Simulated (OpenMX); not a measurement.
**Energy of W$_{2}$C along an even scaling of the cell**

System: W$_{2}$C (P-3m1, 3 atoms in the cell).
Method: Kohn-Sham DFT of a periodic cell, PBE, OpenMX 2013 PBE set, no spin polarisation (OpenMX 3.8.5).

The 7 runs differ only in the geometry, by an even scaling of the cell at fixed fractional positions. The structure derives from a Materials Project entry.

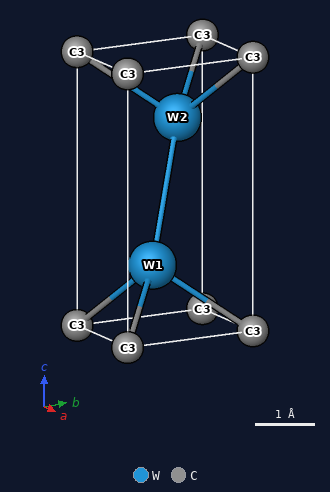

Figure 1. The structure of run 4 (ball-and-stick view of the cell of the calculation, seen slightly off an axis; atoms are numbered from 1 in the order of the input). An atom can appear more than once, as a periodic image.

### Input of run 4
```
System.CurrrentDirectory             ./
System.Name                          W2C
DATA.PATH                            ./DFT_DATA13
level.of.stdout                      1
level.of.fileout                     1
Species.Number                       2
<Definition.of.Atomic.Species
  W   W7.0-s3p2d2f1          W_PBE13
  C   C6.0-s2p2d1            C_PBE13
Definition.of.Atomic.Species>

Atoms.Number                         3
Atoms.SpeciesAndCoordinates.Unit     FRAC
<Atoms.SpeciesAndCoordinates
    1  W     0.6666666667    0.3333333333    0.2536690000   6.000  6.000
    2  W     0.3333333333    0.6666666667    0.7463310000   6.000  6.000
    3  C     0.0000000000    0.0000000000    0.0000000000   2.000  2.000
Atoms.SpeciesAndCoordinates>

Atoms.UnitVectors.Unit               Ang
<Atoms.UnitVectors
     3.0700456420    0.0000000000    0.0000000000
    -1.5350228210    2.6587375167    0.0000000000
     0.0000000000    0.0000000000    4.6784280000
Atoms.UnitVectors>

scf.XcType                           GGA-PBE
scf.SpinPolarization                 off
scf.ElectronicTemperature            580.226
scf.energycutoff                     400.0
scf.maxIter                          100
scf.EigenvalueSolver                 band
scf.Kgrid                            11 11 7
scf.Mixing.Type                      rmm-diisk
scf.Init.Mixing.Weight               0.05
scf.Min.Mixing.Weight                0.001
scf.Max.Mixing.Weight                0.3
scf.Mixing.History                   25
scf.Mixing.StartPulay                8
scf.criterion                        1.0e-8
scf.stress.tensor                    on
MD.Type                              nomd
```

Command:
```bash
openmx W2C.dat -nt 1 > W2C.std
```

Run 3 has the same physical settings and fractional positions; its lattice vectors (Å) are:
```
   3.049441    0.000000    0.000000
  -1.524720    2.640893    0.000000
   0.000000    0.000000    4.647028
```

### Results, with one run withheld

```csv
run,volume per atom (Å³),"free energy per atom, from the lowest run given (meV)"
1,11.965,48.11
2,12.220,19.56
3,12.475,?
4,12.729,0.00
5,12.984,6.48
6,13.238,22.45
7,13.493,46.90
```

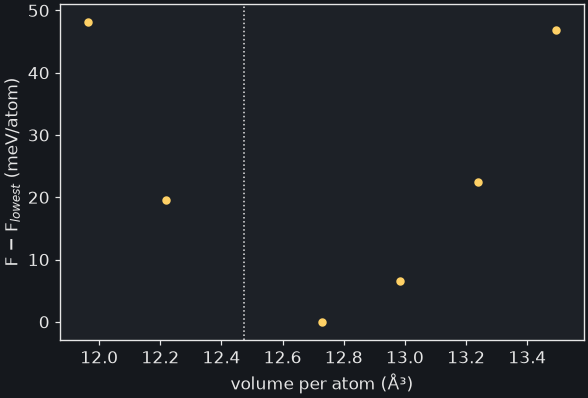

Figure 2. Free energy per atom of the runs given; the dotted line marks run 3.

What should run 3 give?

A cubic polynomial in V^(−2/3) (the Birch–Murnaghan form), fitted to the 6 runs given, misses them by at most 0.03 meV per atom. With x = V^(−2/3) − 0.18321 Å⁻², it reads F = 0.16594 − 976.63 x + 8.7838e+05 x² + 4.5158e+05 x³ (meV per atom). At run 3 it gives 3.95 meV per atom, and the run itself gives 3.97. The fit has its minimum at 12.694 Å³ per atom, where V d²F/dV² gives 333 GPa. Cell shape and fractional positions are held, so this is the stiffness under even scaling; the relaxed bulk modulus wasn't computed.

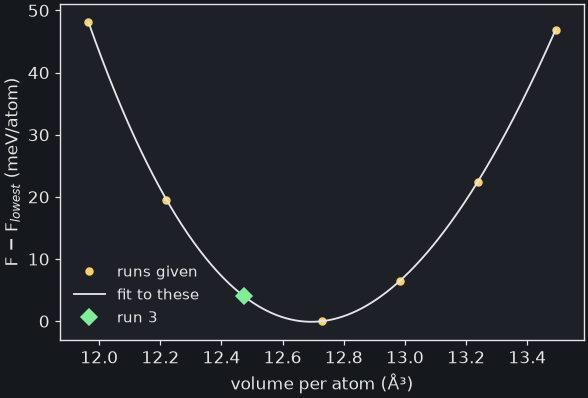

Figure 3. The fit and the withheld run.

### Some lines of the output (run 3)
```
[...]
  Cell_Volume =    252.547357760979 (Bohr^3)
        Total energy (Hartree) at MD = 1
   kloop=0
   kloop=1
   kloop=423
```

Notes: Spin–orbit coupling is left out, which matters for W. With a small basis of atomic orbitals these values can differ much from converged plane-wave results.

Cost: 7 timed runs behind this (PBE single point; inputs of 3 atoms) took 8.2 to 10 min of wall time each (median 8.8 min), on one thread of Intel Xeon Platinum 8259CL (Skylake/Cascade Lake). The hosts were shared with other jobs.
